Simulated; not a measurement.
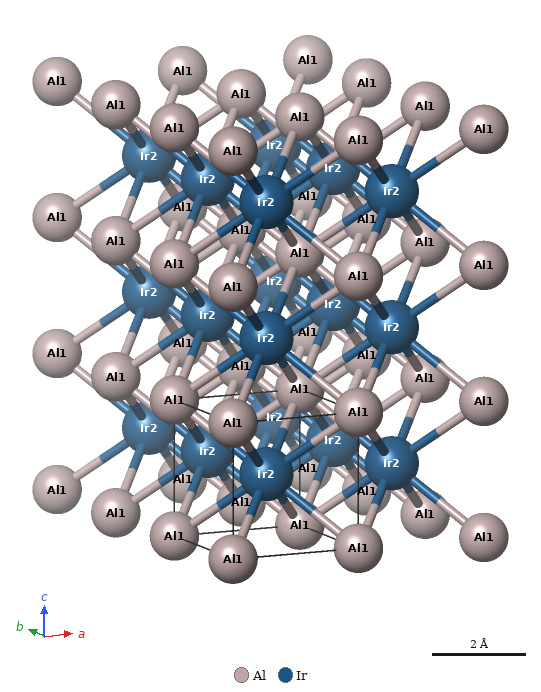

The starting point is a symmetric starting cell of AlIr. Style: ball-and-stick. Shown: the cell of the calculation, repeated 2 × 3 × 3 with one cell outlined, from a free direction.

All numbers below come from an electronic-structure code, DFT PBE, scalar-relativistic, plane waves, PAW. (plane-wave cutoff 420 eV; k-point mesh 14 × 14 × 14; occupations gaussian; smearing width 0.1 eV; no spin polarisation)

Now this is done to it. All lengths are scaled by −3.5 % (volume −10.3 %), the atoms keeping their fractional coordinates. No relaxation follows. The starting cell wasn't computed here and needn't be at equilibrium, so pressure and forces aren't due to the change alone.

**Predict the response.**

Near-neighbour distances before and after: Al–Ir 2.593 → 2.501 Å. The space group stays Pm-3m (No. 221). The pressure is 39.8 GPa (not all of it need come from the change, since the unchanged cell can be under pressure at this level too). All forces vanish by symmetry.

Drawn alike, the variant:

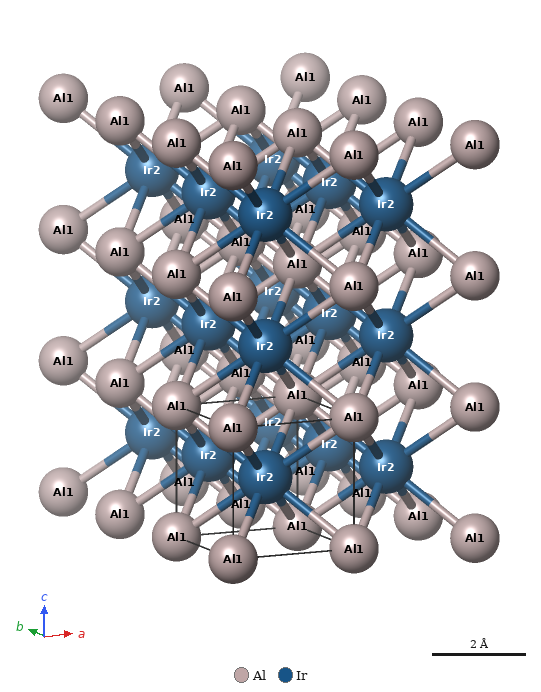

The PBE single point behind this (2 atoms in its input) needed 2.9 s of wall time on one thread (processor not recorded). Launch command: `dft run input.yaml --threads 1 --pin off --max-ram 1331MiB --backend cpu --events-out ev --progress --plain --runs-dir out`. The program was a development build.
